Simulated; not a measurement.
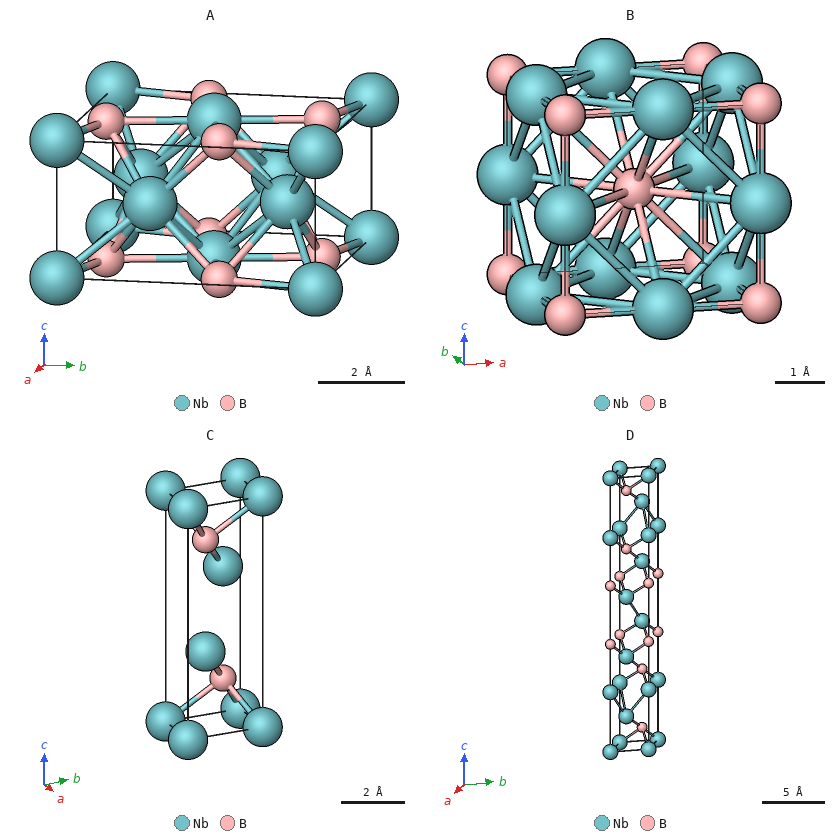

Four structures of Nb3B2, each relaxed to rest (conventional cells in solid outline, small ones repeated, each panel with its own scale). Method: DFT PBE, scalar-relativistic, plane waves, PAW, without spin polarisation.

> Name the structure in each panel.

A: 10 atoms a cell on a primitive tetragonal lattice, P4/mbm; B: 5 atoms a cell on a primitive cubic lattice, Pm-3m; C: 5 atoms a cell on a primitive hexagonal lattice, P-3m1; D: 15 atoms a cell on a rhombohedral (trigonal R) lattice, R-3m.

> Rank them by energy, lowest first.

A, then D (+211 meV/atom), C (+264 meV/atom) and B (+1199 meV/atom), energies at zero smearing.

> Collect the results in a table.

| panel | structure | E − E(lowest) (meV/atom) | volume (Å³/atom) | gap (eV) |
| --- | --- | --- | --- | --- |
| A | P4/mbm | 0 | 12.7 | metal |
| D | R-3m | 211 | 13.8 | metal |
| C | P-3m1 | 264 | 14.0 | metal |
| B | Pm-3m | 1199 | 15.3 | metal |

Some of these may be structure types tried for this composition rather than known phases, and the most stable form need not be among them. Gaps are taken on the k-mesh or band path of each run.

Time and hardware: 4 timed runs behind this (PBE cell relaxation; inputs of 5 to 10 atoms) needed 14 s to 1.9 min of wall time each, on one thread of Arm Neoverse V1 or Intel Xeon 6975P-C (Granite Rapids). The hosts were shared with other jobs. The program was a development build.
